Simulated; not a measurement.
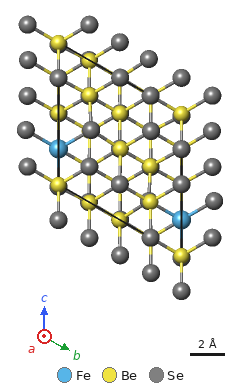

This is the input geometry for a relaxation of a defect cell of composition Be15FeSe16 (cell charge −1). A ball-and-stick model of the cell of the calculation, seen along the a axis.

Case: Fe on a Be site (a), charge -1, atoms relaxed at the host's cell.

Theory: DFT PBEsol, scalar-relativistic, plane waves, PAW.

Input file:
```yaml
crystal:
  lattice:
    - [-5.1287175262, -5.1287175262, -5.1287175262]
    - [-5.1287175262, 5.1287175262, 5.1287175262]
    - [5.1287175262, 5.1287175262, -5.1287175262]
  atoms:
    - { symbol: Fe, position: [0.75, 0.0, 0.25], spin: 4.0 }
    - { symbol: Be, position: [0.4972496561, 0.0, 0.5021066423] }
    - { symbol: Be, position: [0.25, 0.0, 0.75] }
    - { symbol: Be, position: [0.75, 0.5, 0.75] }
    - { symbol: Be, position: [0.75, 0.2521066423, -0.0027503439] }
    - { symbol: Be, position: [0.4972496561, 0.2521066423, 0.25] }
    - { symbol: Be, position: [0.2548569862, 0.2527503439, 0.5027503439] }
    - { symbol: Be, position: [0.0027503439, 0.2527503439, 0.7548569862] }
    - { symbol: Be, position: [0.0021066423, 0.0, -0.0027503439] }
    - { symbol: Be, position: [0.75, 0.7472496561, 0.5021066423] }
    - { symbol: Be, position: [0.4978933577, 0.7478933577, 0.7451430138] }
    - { symbol: Be, position: [0.4978933577, 0.4951430138, -0.0021066423] }
    - { symbol: Be, position: [0.25, 0.5, 0.25] }
    - { symbol: Be, position: [0.0027503439, 0.5048569862, 0.5027503439] }
    - { symbol: Be, position: [0.2451430138, 0.7478933577, -0.0021066423] }
    - { symbol: Be, position: [0.0021066423, 0.7472496561, 0.25] }
    - { symbol: Se, position: [0.4843903813, 0.0, 0.25] }
    - { symbol: Se, position: [0.2483754526, 0.0, 0.5009567699] }
    - { symbol: Se, position: [0.0009567699, 0.0, 0.7483754526] }
    - { symbol: Se, position: [0.5025813173, 0.5016245474, 0.7516245474] }
    - { symbol: Se, position: [0.4990432301, 0.2474186827, -0.0009567699] }
    - { symbol: Se, position: [0.2483754526, 0.2509567699, 0.25] }
    - { symbol: Se, position: [0.0156096187, 0.2656096187, 0.5156096187] }
    - { symbol: Se, position: [0.75, 0.2509567699, 0.7483754526] }
    - { symbol: Se, position: [0.75, 0.0, -0.0156096187] }
    - { symbol: Se, position: [0.4990432301, 0.7490432301, 0.4974186827] }
    - { symbol: Se, position: [0.2516245474, 0.7525813173, 0.7516245474] }
    - { symbol: Se, position: [0.2516245474, 0.5016245474, 0.0025813173] }
    - { symbol: Se, position: [0.0009567699, 0.4983754526, 0.25] }
    - { symbol: Se, position: [0.75, 0.4983754526, 0.5009567699] }
    - { symbol: Se, position: [-0.0025813173, 0.7490432301, -0.0009567699] }
    - { symbol: Se, position: [0.75, 0.7343903813, 0.25] }
  host:
    lattice:
      - [0.0, 2.5643587631, 2.5643587631]
      - [2.5643587631, 0.0, 2.5643587631]
      - [2.5643587631, 2.5643587631, 0.0]
    atoms:
      - { symbol: Be, position: [0.0, 0.0, 0.0] }
      - { symbol: Se, position: [0.25, 0.25, 0.25] }
total_charge: -1
basis:
  ecutwfc: 420
  xc_grid: 2
kpoints:
  mp_grid: { grid: [2, 2, 2], shift: [0.5, 0.5, 0.5] }
hamiltonian:
  xc: pbesol
scf:
  occupations: { method: gaussian, width: 0.01 }
output:
  forces: true
  stress: false
  eigenvalues: true
  populations: true
  charged_corrections:
    defect_position: [0.75, 0.0, 0.25]
    epsilon: [[7.7419, 0.0, 0.0], [0.0, 7.7419, 0.0], [0.0, 0.0, 7.7419]]
  write_density: true
  write_potential: true
  elf: true
  volumetric_format: npy
magnetization:
  spin_polarized: true
relax:
  adjacent_minimum: "off"
  f_tol: 0.025
  max_steps: 45
```

Launched with:
```bash
dft run input.yaml --threads 4 --pin off --max-ram 6144MiB --backend cpu --events-out ev --progress --plain --runs-dir out
```

Predict the outcome.

Over 2 geometry steps the energy falls by 46.2 meV per cell of the calculation. Largest force component: 0.18 eV/Å at the start, 0.016 eV/Å at the end. The largest moves, 0.030 Å, are those of 12 atoms (Be2, Be5, Be6, Be7 and others). Be15 goes along [2 3 3]. Largest moves by element: Be 0.030 Å, Se 0.020 Å. Fe stays in place. The lattice vectors keep their values. Near-neighbour distances that change, for instance: Be10–Se32 2.204 → 2.181 Å, Fe1–Se17 2.359 → 2.339 Å, Be10–Se19 2.221 → 2.233 Å, Be10–Se30 2.207 → 2.213 Å. Cost: 84 s on 4 threads of Arm Neoverse V2, with other jobs on the host, peak memory 2.1 GiB.

Limits of the set-up: the cell is charged, on a uniform background, and energies carry no finite-size correction.
